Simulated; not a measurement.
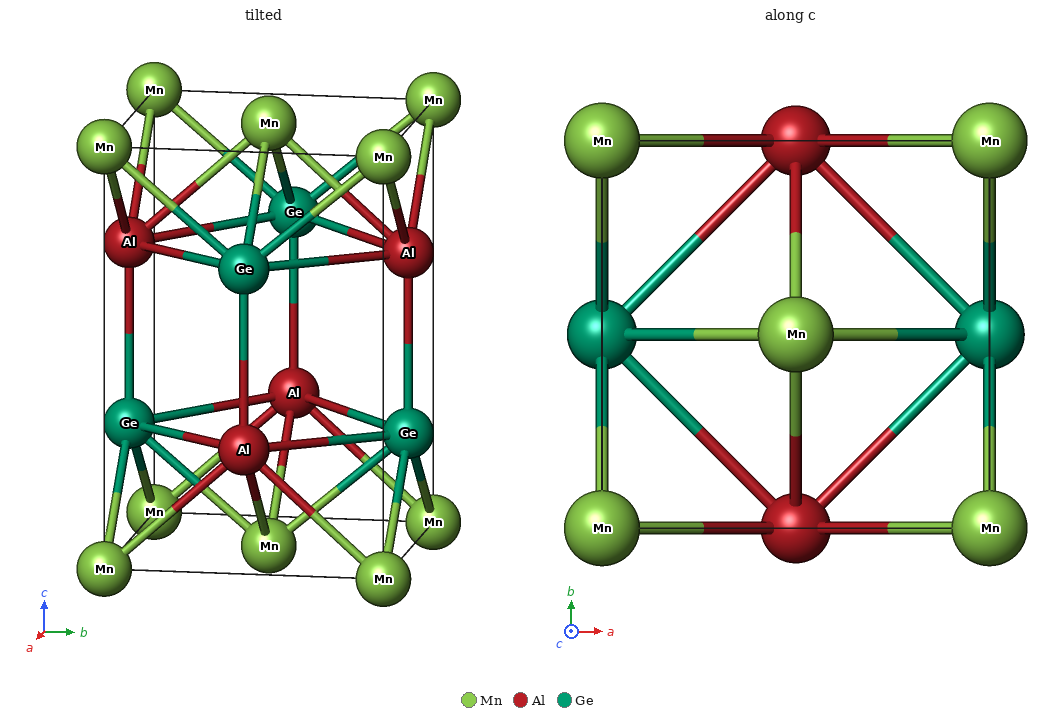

An orthographic ball-and-stick view of the structure, slightly off an axis and along the c axis. The conventional unit cell is outlined; an atom on or near a face, edge or corner is repeated at each equivalent position. Cell: a = 3.89 Å, b = 3.89 Å, c = 5.92 Å, α = 90.00°, β = 90.00°, γ = 90.00°.

The structure was taken from a structure as deposited in the Crystallography Open Database. Earlier steps of the study may have refined or changed the cell and positions. A calculation with the program used it as input.

> Characterise what is shown.

Its composition is MnAlGe. The lattice is primitive tetragonal and the space group P4/nmm (No. 129). This arrangement goes by the name PbFCl type. Content of the cell: 2 Mn, 2 Al, 2 Ge (Z = 2). The coordination shell of Mn holds four Al and four Ge in a distorted cubic arrangement (about 2.6 Å to Al, 2.5 Å to Ge). The neighbours of Al are five Ge and four Mn (about 2.5 to 2.8 Å to Ge, 2.6 Å to Mn). The neighbours of Ge are five Al and four Mn (about 2.5 to 2.8 Å to Al, 2.5 Å to Mn). Some metal-metal contacts may not be counted. The bonds build a three-dimensional framework.

Setup: unnamed code, DFT PBE, scalar-relativistic, plane waves, PAW; a basis cut at 420 eV, a 10×10×6 mesh of k-points, Gaussian smearing of 0.1 eV, collinear spins.

> Which atoms carry magnetic moments in this run, and how do they order?

The state reached is ferromagnetic. Sizes: Mn 1.9 μB; net moment 3.9 μB in the run's cell of 6 atoms.

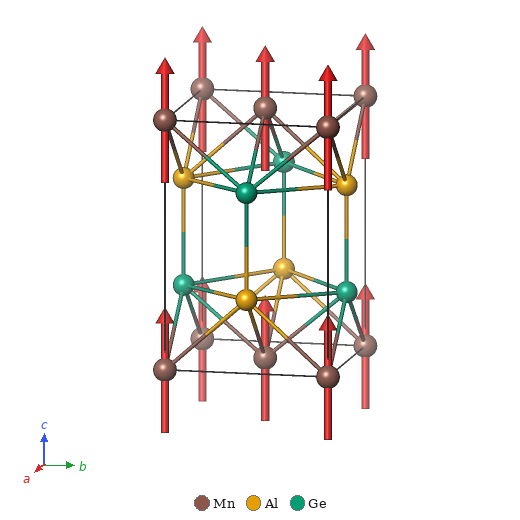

Site moments above 0.25 μB as arrows, small induced ones on non-metal atoms left out (red along the largest or up, blue against, purple across). The run's cell of 6 atoms is drawn.

> What is the band gap, if any?

No gap: in this calculation bands cross the Fermi level.

> What does a Bader analysis give?

Mn -0.19 e; Al +1.40 e; Ge -1.21 e.

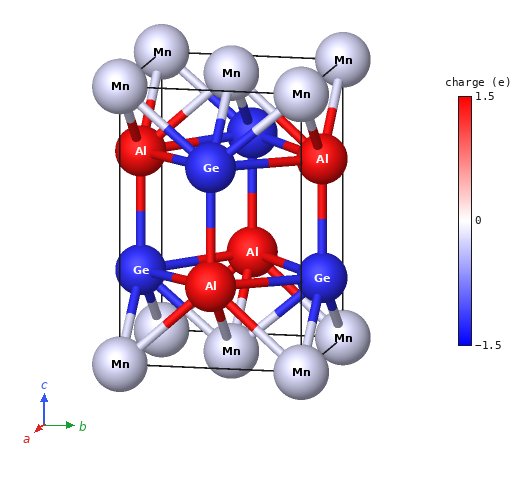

The atoms coloured by those charges. The run's cell of 6 atoms is drawn.

> Can this geometry be taken as optimised?

Yes. All forces vanish to within 0.01 eV/Å. The pressure is 0.0 GPa, close to zero.

Cost: a run of the calculation behind this (6 atoms in its input, 2 SCF iterations) took 6.5 min of wall time on one thread of Intel Xeon at 2.5 GHz (Skylake/Cascade Lake), with a peak memory of 0.88 GiB. Command: `dft run input.yaml --threads 1 --pin off --max-ram 2560MiB --backend cpu --events-out ev --progress --plain --runs-dir out`. The host was shared, and the program was a development build.
